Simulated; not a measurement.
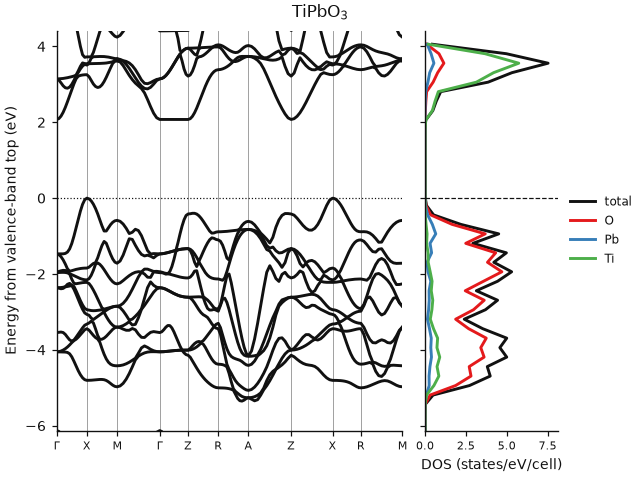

What does this figure show?

Band structure and density of states of TiPbO₃, space group P4mm, 5 atoms in the cell, a database entry, rescaled. Level of theory: DFT with r2SCAN, PAW plane waves, no spin polarisation, 7×7×6 k mesh, 500 eV cutoff, Fermi-Dirac smearing of 0.1 eV. Energies are counted from the top of the valence band. The path runs straight from each named point to the next. The partial curves are projected on Löwdin-orthogonalised atomic shells.

The material is gapped. The gap along this path is 2.08 eV and indirect, from the valence-band top at X to the conduction-band bottom at Z; the smallest direct gap is 2.49 eV, at Z. The top valence level at X is a single band, not degenerate (spin aside). The top valence band spans 1.5 eV and the lowest conduction band 1.7 eV. The direct gaps are 3.54 eV at Γ, 4.20 eV at M and 2.49 eV at Z.

Spin-orbit coupling is left out, which matters for Pb.

Timing: the run behind this (5 atoms in its input) took 2 min on one thread (processor not recorded). Launch command: `dft run input.yaml --threads 1 --pin off --max-ram 2560MiB --backend cpu --events-out ev --progress --plain --runs-dir out`. The program was a development build.
